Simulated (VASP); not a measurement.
# Geometry relaxation, with input and output: MgO

- system: MgO (Fm-3m, 2 atoms in the cell)
- method: Kohn-Sham DFT of a periodic cell, PBE, VASP PAW PBE potentials, recommended, no spin polarisation (VASP 6.6.1)

The structure derives from an entry of the Crystallography Open Database.

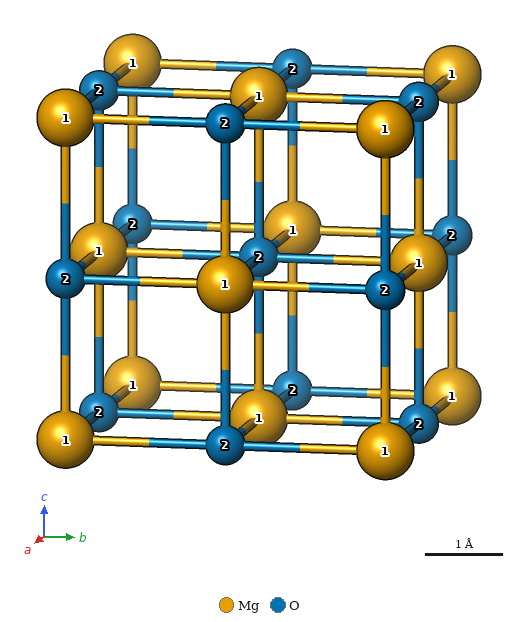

Fig. 1: The input geometry (ball-and-stick view of the cell 4 times as large as that of the calculation, set on its symmetry axes, seen slightly off an axis; atoms are numbered from 1 in the order of the input). An atom can appear more than once, as a periodic image. Near neighbours in the periodic cell (some may lie outside the picture): Mg has 6 O at 2.14 Å; O has 6 Mg at 2.14 Å.

## INCAR
```
PREC = Accurate
ENCUT = 520
EDIFF = 1E-7
ISMEAR = 0
SIGMA = 0.02
LREAL = False
LASPH = True
NELM = 60
ALGO = Normal
ISIF = 3
LWAVE = False
LCHARG = False
GGA = PE
IBRION = 2
NSW = 80
EDIFFG = -0.002
```

## KPOINTS
```
Automatic mesh
0
Gamma
  2 2 2
```

## POSCAR
```
MgO                                     
1.0
    0.0000000000      2.1435737671      2.1435737671
    2.1435737671      0.0000000000      2.1435737671
    2.1435737671      2.1435737671     -0.0000000000
  Mg              O             
     1     1
Direct
     0.0000000000000000    0.0000000000000000    0.0000000000000000
     0.5000000000000000    0.5000000000000000    0.5000000000000000
```

Hardware: 1 thread of AMD EPYC (Zen 3), 1656 GiB of memory available, shared host.

Run as:
```bash
cat potpaw_PBE.64/Mg/POTCAR potpaw_PBE.64/O/POTCAR > POTCAR
mpirun -np 1 vasp_std > vasp.out
```

## OSZICAR
```
N       E                     dE             d eps       ncg     rms          rms(c)
DAV:   1     0.116625870009E+02    0.11663E+02   -0.51840E+03    56   0.906E+02
DAV:   2    -0.127481754140E+02   -0.24411E+02   -0.24411E+02    64   0.136E+02
DAV:   3    -0.130412432162E+02   -0.29307E+00   -0.29307E+00    56   0.162E+01
DAV:   4    -0.130414587992E+02   -0.21558E-03   -0.21558E-03    64   0.463E-01
DAV:   5    -0.130414590465E+02   -0.24735E-06   -0.24735E-06    56   0.125E-02    0.790E+00
DAV:   6    -0.110723182313E+02    0.19691E+01   -0.11433E+01    48   0.245E+01    0.246E+00
DAV:   7    -0.110584160474E+02    0.13902E-01   -0.46063E-02    48   0.262E+00    0.149E+00
DAV:   8    -0.110587886686E+02   -0.37262E-03   -0.33726E-02    48   0.262E+00    0.122E-01
DAV:   9    -0.110592268171E+02   -0.43815E-03   -0.85127E-04    56   0.244E-01    0.533E-02
DAV:  10    -0.110592992417E+02   -0.72425E-04   -0.17012E-04    48   0.107E-01    0.535E-03
DAV:  11    -0.110592992396E+02    0.20369E-08   -0.21190E-06    56   0.165E-02    0.213E-03
DAV:  12    -0.110592994308E+02   -0.19114E-06   -0.16398E-07    48   0.459E-03    0.335E-04
DAV:  13    -0.110592994289E+02    0.18755E-08   -0.27577E-08    24   0.131E-03
   1 F= -.11059299E+02 E0= -.11059299E+02  d E =-.110593E+02
       N       E                     dE             d eps       ncg     rms          rms(c)
DAV:   1    -0.110593086547E+02   -0.92240E-05   -0.18681E-04    48   0.141E-01    0.218E-02
DAV:   2    -0.110593000892E+02    0.85655E-05   -0.53298E-05    48   0.555E-02    0.224E-03
DAV:   3    -0.110593000386E+02    0.50666E-07   -0.27249E-07    48   0.656E-03
   2 F= -.11059300E+02 E0= -.11059300E+02  d E =-.609670E-06
```

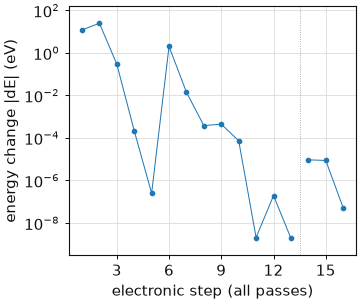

Fig. 2: Convergence of the self-consistent field: energy change |dE| against the electronic step. Each stretch between dotted lines is the SCF of one geometry step of a relaxation. The 2 ionic steps take 3 to 13 electronic steps each. The density is held fixed in the first few steps, and dE rises again when its update begins.

## Parts of OUTCAR
```
PREC = Accurate
   ENCUT = 520
   EDIFF = 1E-7
   ISMEAR = 0
   LREAL = False
   LASPH = True
   NELM = 60
   ISIF = 3
   GGA = PE
   IBRION = 2
   NSW = 80
   EDIFFG = -0.002

 ion  position               nearest neighbor table
   1  0.000  0.000  0.000-   2 2.14   2 2.14   2 2.14   2 2.14   2 2.14   2 2.14
   2  0.500  0.500  0.500-   1 2.14   1 2.14   1 2.14   1 2.14   1 2.14   1 2.14

  LATTYP: Found a face centered cubic cell.
 ALAT       =     4.2871475342

  Lattice vectors:

 A1 = (   0.0000000000,   2.1435737671,   2.1435737671)
 A2 = (   2.1435737671,   0.0000000000,   2.1435737671)
 A3 = (   2.1435737671,   2.1435737671,   0.0000000000)

Analysis of symmetry for initial positions (statically):
=====================================================================
 Subroutine PRICEL returns:
 Original cell was already a primitive cell.

 Routine SETGRP: Setting up the symmetry group for a
 face centered cubic supercell.

 Subroutine GETGRP returns: Found 48 space group operations
 (whereof 48 operations were pure point group operations)
 out of a pool of 48 trial point group operations.

The static configuration has the point symmetry O_h .

Analysis of symmetry for dynamics (positions and initial velocities):
=====================================================================
 Subroutine PRICEL returns:
 Original cell was already a primitive cell.

 Routine SETGRP: Setting up the symmetry group for a
 face centered cubic supercell.

 Subroutine GETGRP returns: Found 48 space group operations
 (whereof 48 operations were pure point group operations)
 out of a pool of 48 trial point group operations.

The dynamic configuration has the point symmetry O_h .

 Subroutine INISYM returns: Found 48 space group operations
 (whereof 48 operations are pure point group operations),
 and found     1 'primitive' translations

----------------------------------------------------------------------------------------

                                     Primitive cell

  volume of cell :      19.6991

  direct lattice vectors                    reciprocal lattice vectors
     0.000000000  2.143573767  2.143573767    -0.233255327  0.233255327  0.233255327
     2.143573767  0.000000000  2.143573767     0.233255327 -0.233255327  0.233255327
     2.143573767  2.143573767  0.000000000     0.233255327  0.233255327 -0.233255327

  length of vectors
     3.031471093  3.031471093  3.031471093     0.404010078  0.404010078  0.404010078

  position of ions in fractional coordinates (direct lattice)
     0.000000000  0.000000000  0.000000000
     0.500000000  0.500000000  0.500000000

  ion indices of the primitive-cell ions
   primitive index   ion index
                 1           1
                 2           2

----------------------------------------------------------------------------------------

 KPOINTS: Automatic mesh

Automatic generation of k-mesh.
 Grid dimensions read from file:
 generate k-points for:    2    2    2

 Generating k-lattice:

  Cartesian coordinates                     Fractional coordinates (reciprocal lattice)
    -0.116627664  0.116627664  0.116627664     0.500000000  0.000000000  0.000000000
     0.116627664 -0.116627664  0.116627664     0.000000000  0.500000000  0.000000000
     0.116627664  0.116627664 -0.116627664     0.000000000  0.000000000  0.500000000

  Length of vectors
     0.202005039  0.202005039  0.202005039

  Shift w.r.t. Gamma in fractional coordinates (k-lattice)
     0.000000000  0.000000000  0.000000000

 Subroutine IBZKPT returns following result:
 ===========================================

 Found      3 irreducible k-points:

 Following reciprocal coordinates:
            Coordinates               Weight
  0.000000  0.000000  0.000000      1.000000
  0.500000  0.000000  0.000000      4.000000
  0.500000  0.500000  0.000000      3.000000
   k-points           NKPTS =      3   k-points in BZ     NKDIM =      3   number of bands    NBANDS=      8
   number of dos      NEDOS =    301   number of ions     NIONS =      2
   total plane-waves  NPLWV =  13824
   dimension x,y,z NGX =    24 NGY =   24 NGZ =   24
   dimension x,y,z NGXF=    48 NGYF=   48 NGZF=   48
   ions per type =               1   1
   NGX,Y,Z   is equivalent  to a cutoff of  13.16, 13.16, 13.16 a.u.
   NGXF,Y,Z  is equivalent  to a cutoff of  26.32, 26.32, 26.32 a.u.
 SYSTEM =  unknown system
   PREC   = accura    normal or accurate (medium, high low for compatibility)
   ISTART =      0    job   : 0-new  1-cont  2-samecut
   ICHARG =      2    charge: 1-file 2-atom 10-const
   ISPIN  =      1    spin polarized calculation?
   LNONCOLLINEAR =      F non collinear calculations
   LSORBIT =      F    spin-orbit coupling
   LASPH  =      T    aspherical Exc in radial PAW
   ENCUT  =  520.0 eV  38.22 Ry    6.18 a.u.   5.64  5.64  5.64*2*pi/ulx,y,z
   NELM   =     60;   NELMIN=  2; NELMDL= -5     # of ELM steps
   EDIFF  = 0.1E-06   stopping-criterion for ELM
   LREAL  =      F    real-space projection
   EDIFFG = -.2E-02   stopping-criterion for IOM
   NSW    =     80    number of steps for IOM
   IBRION =      2    ionic relax: 0-MD 1-quasi-New 2-CG
   NFREE  =      1    steps in history (QN), initial steepest desc. (CG)
   ISIF   =      3    stress and relaxation
   ISYM   =      2    0-nonsym 1-usesym 2-fastsym
   POTIM  = 0.5000    time-step for ionic-motion
   TEBEG  =    0.0;   TEEND  =   0.0 temperature during run
   PSTRESS=    0.0 pullay stress
   NELECT =       8.0000    total number of electrons
   NUPDOWN=      -1.0000    fix difference up-down
   EMIN   =  10.00;   EMAX   =-10.00  energy-range for DOS
   EFERMI =   0.00;   METHOD = LEGACY
   ISMEAR =     0;   SIGMA  =   0.02  broadening in eV -4-tet -1-fermi 0-gaus
   EFERMI_NEDOS =   21; number of points for ismear=-14 and -15
   IALGO  =     38    algorithm
   IMIX   =      4    mixing-type and parameters
     AMIX     =   0.40;   BMIX     =  1.00
     AMIX_MAG =   1.60;   BMIX_MAG =  1.00
  volume/ion in A,a.u.               =       9.85        66.47
  Fermi-wavevector in a.u.,A,eV,Ry     =   1.212336  2.290983 19.997285  1.469759
  Thomas-Fermi vector in A             =   2.347823
   LORBIT       =      0    0 simple, 1 ext, 2 COOP (PROOUT), +10 PAW based schemes
   GGA     = PE    functional components
   LHFCALC =     F    Hartree Fock is set to
   AEXX    =    0.0000 exact exchange contribution
   IVDW    =     0    specifies the selected vdW correction
   LEPSILON=     F    determine dielectric tensor
   LRPA    =     F    only Hartree local field effects (RPA)
 conjugate gradient relaxation of ions
 non-spin polarized calculation
 Gauss-broadening in eV      SIGMA  =   0.02
  energy-cutoff  :      520.00
  volume of cell :       19.70
 maximum number of plane-waves:       544
 NGX is ok and might be reduce to    24
   NGX = 11   NGY = 11   NGZ = 11

--------------------------------------- Ionic step        1  -------------------------------------------

 number of electron       8.0000000 magnetization

 Free energy of the ion-electron system (eV)
  ---------------------------------------------------
  ext. energy  EPLUGINS =         0.00000000
  ---------------------------------------------------
  free energy    TOTEN  =       -11.05929943 eV

  energy without entropy =      -11.05929943  energy(sigma->0) =      -11.05929943

------------------------ aborting loop because EDIFF is reached ----------------------------------------

  FORCE on cell =-STRESS in cart. coord.  units (eV):
  Direction    XX          YY          ZZ          XY          YZ          ZX
  --------------------------------------------------------------------------------------
  -------------------------------------------------------------------------------------
  Total        0.0055656      0.0055656      0.0055656      0.0000000     -0.0000000      0.0000000
  in kB        0.4526617      0.4526617      0.4526617      0.0000000     -0.0000000      0.0000000
  external PRESSURE =       0.4526617 kB  Pullay stress =       0.0000000 kB

 VOLUME and BASIS-vectors are now :
 -----------------------------------------------------------------------------
  energy-cutoff  :      520.00
  volume of cell :       19.70
      direct lattice vectors                 reciprocal lattice vectors
     0.000000000  2.143573767  2.143573767    -0.233255327  0.233255327  0.233255327
     2.143573767  0.000000000  2.143573767     0.233255327 -0.233255327  0.233255327
     2.143573767  2.143573767  0.000000000     0.233255327  0.233255327 -0.233255327

 POSITION                                       TOTAL-FORCE (eV/Angst)
 -----------------------------------------------------------------------------------
      0.00000      0.00000      0.00000         0.000000      0.000000      0.000000
      2.14357      2.14357      2.14357        -0.000000     -0.000000      0.000000
 -----------------------------------------------------------------------------------
    total drift:                               -0.000000     -0.000000      0.000000

  FREE ENERGIE OF THE ION-ELECTRON SYSTEM (eV)
  ---------------------------------------------------
  free  energy   TOTEN  =       -11.0592994289 eV

  energy  without entropy=      -11.0592994289  energy(sigma->0) =      -11.05929943

--------------------------------------- Ionic step        2  -------------------------------------------

 number of electron       8.0000000 magnetization

 Free energy of the ion-electron system (eV)
  ---------------------------------------------------
  ext. energy  EPLUGINS =         0.00000000
  ---------------------------------------------------
  free energy    TOTEN  =       -11.05930004 eV

  energy without entropy =      -11.05930004  energy(sigma->0) =      -11.05930004

 E-fermi :   3.3907     XC(G=0): -10.7213     alpha+bet :-12.4762

 val. band max:        3.2959086532   @ k =   0.0000   0.0000   0.0000
 cond. band min:       7.2605598554   @ k =   0.0000   0.0000   0.0000
 fundamental gap:      3.9646512022
 Fermi energy:         3.3906549109

 k-point     1 :       0.0000    0.0000    0.0000
  band No.  band energies     occupation
      1     -13.7612      2.00000
      2       3.2959      2.00000
      3       3.2959      2.00000
      4       3.2959      2.00000
      5       7.2606      0.00000
      6      18.3773      0.00000
      7      18.3773      0.00000
      8      18.3773      0.00000

 k-point     2 :       0.5000    0.0000    0.0000
  band No.  band energies     occupation
      1     -12.5553      2.00000
      2      -1.2905      2.00000
      3       2.6719      2.00000
      4       2.6719      2.00000
      5      10.5320      0.00000
      6      15.1949      0.00000
      7      18.6138      0.00000
      8      18.6138      0.00000

 k-point     3 :       0.5000    0.5000    0.0000
  band No.  band energies     occupation
      1     -12.3030      2.00000
      2      -0.7481      2.00000
      3       1.9542      2.00000
      4       1.9542      2.00000
      5      11.9701      0.00000
      6      12.2582      0.00000
      7      15.7310      0.00000
      8      21.1832      0.00000

------------------------ aborting loop because EDIFF is reached ----------------------------------------

  FORCE on cell =-STRESS in cart. coord.  units (eV):
  Direction    XX          YY          ZZ          XY          YZ          ZX
  --------------------------------------------------------------------------------------
  -------------------------------------------------------------------------------------
  Total       -0.0022845     -0.0022845     -0.0022845     -0.0000000      0.0000000      0.0000000
  in kB       -0.1857308     -0.1857308     -0.1857308     -0.0000000      0.0000000      0.0000000
  external PRESSURE =      -0.1857308 kB  Pullay stress =       0.0000000 kB

 VOLUME and BASIS-vectors are now :
 -----------------------------------------------------------------------------
  energy-cutoff  :      520.00
  volume of cell :       19.71
      direct lattice vectors                 reciprocal lattice vectors
     0.000000000  2.143861539  2.143861539    -0.233224017  0.233224017  0.233224017
     2.143861539  0.000000000  2.143861539     0.233224017 -0.233224017  0.233224017
     2.143861539  2.143861539  0.000000000     0.233224017  0.233224017 -0.233224017

 POSITION                                       TOTAL-FORCE (eV/Angst)
 -----------------------------------------------------------------------------------
      0.00000      0.00000      0.00000        -0.000000     -0.000000      0.000000
      2.14386      2.14386      2.14386         0.000000      0.000000      0.000000
 -----------------------------------------------------------------------------------
    total drift:                               -0.000000     -0.000000      0.000000

  FREE ENERGIE OF THE ION-ELECTRON SYSTEM (eV)
  ---------------------------------------------------
  free  energy   TOTEN  =       -11.0593000386 eV

  energy  without entropy=      -11.0593000386  energy(sigma->0) =      -11.05930004

 reached required accuracy - stopping structural energy minimisation
```

## CONTCAR
```
MgO
   1.00000000000000
     0.0000000000000000    2.1438615387987316    2.1438615387987316
     2.1438615387987316    0.0000000000000000    2.1438615387987316
     2.1438615387987316    2.1438615387987316    0.0000000000000000
  Mg              O
     1     1
Direct
     0.0000000000000000    0.0000000000000000    0.0000000000000000
     0.5000000000000000    0.5000000000000000    0.5000000000000000

  0.00000000E+00  0.00000000E+00  0.00000000E+00
  0.00000000E+00  0.00000000E+00  0.00000000E+00
```

## Trajectory as extended XYZ (Å, eV, eV/Å), 2 frames, from step=0 to step=1
```
2
Lattice="0.0000 2.1436 2.1436 2.1436 0.0000 2.1436 2.1436 2.1436 0.0000" Properties=species:S:1:pos:R:3:forces:R:3 step=0 energy=-11.05930
Mg    0.0000    0.0000    0.0000    0.0000   0.0000   0.0000
O     2.1436    2.1436    2.1436    0.0000   0.0000   0.0000
2
Lattice="0.0000 2.1439 2.1439 2.1439 0.0000 2.1439 2.1439 2.1439 0.0000" Properties=species:S:1:pos:R:3:forces:R:3 step=1 energy=-11.05930
Mg    0.0000    0.0000    0.0000    0.0000   0.0000   0.0000
O     2.1439    2.1439    2.1439    0.0000   0.0000   0.0000
```

## Summary

```tsv
quantity	value
outcome	converged
space group (tolerance 0.01 Å)	Fm-3m (225)
electrons treated	8
free energy	−11.0593 eV
gap on the k-point mesh	3.96 eV
pressure	−0.02 GPa
final volume	19.71 Å³
largest force (length of the vector) at the end	under 0.001 eV/Å
final cell	a = 3.032 Å, b = 3.032 Å, c = 3.032 Å, α = 60.00°, β = 60.00°, γ = 60.00°
wall time	3.6 s
peak memory	0.1 GiB
```

## Notes

The mesh needn't hold the band edges, so the true gap of this method can differ. The k-point mesh may be coarse for a cell of this size, so the results may not be converged.
